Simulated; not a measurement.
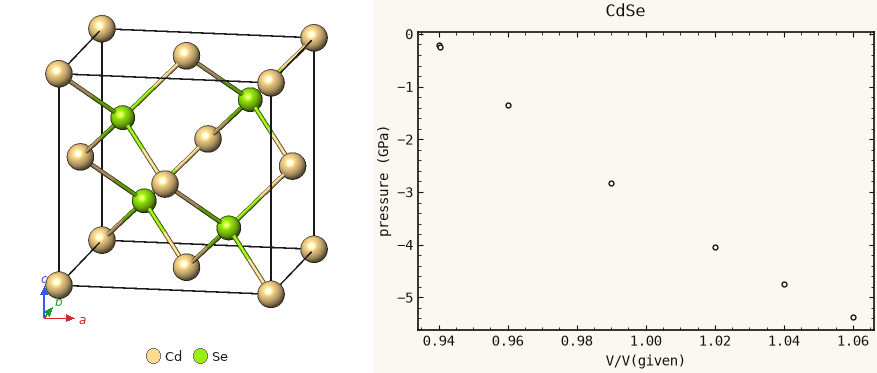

The picture above shows the pressure against V/V(given) for CdSe, space group F-43m (No. 216). The conventional cell is drawn beside the plot.

Cell as given: a = 4.342 Å, b = 4.342 Å, c = 4.342 Å, α = 60.00°, β = 60.00°, γ = 60.00°; 2 atoms.

Computed with an electronic-structure code: periodic Kohn-Sham DFT of a crystal at fixed atoms, scaled to the stated factor times the given cell; pressure positive in compression. Level: LDA.

method frozen-core PAW; relativity scalar; k mesh 8×8×8; occupations Fermi–Dirac; smearing width 0.03 eV; wave cutoff 420 eV; PAW set soft_2.

V(given) is 28.94 Å³/atom.

The points at V/V(given) 0.9800, 1.0000 and 1.0100 are left out of the plot. What values does the calculation give there?

```
V/V(given)  pressure (GPa)
    0.9800          -2.368
    1.0000          -3.261
    1.0100          -3.669
```

Keep in mind: PAW files made with PBE; small gap, it may come from the mesh; the volumes run don't bracket the minimum of the energy, so any equilibrium value is extrapolated.

Run times: 9 timed runs behind this (inputs of 2 atoms) took 4.9 to 26 s of wall time each (median 5 s), on one thread of Arm Neoverse V1. Launch command: `dft run input.yaml --threads 1 --pin off --max-ram 3072MiB --backend cpu --events-out ev --progress --plain --runs-dir out`. The hosts were shared with other jobs. The program was a development build.
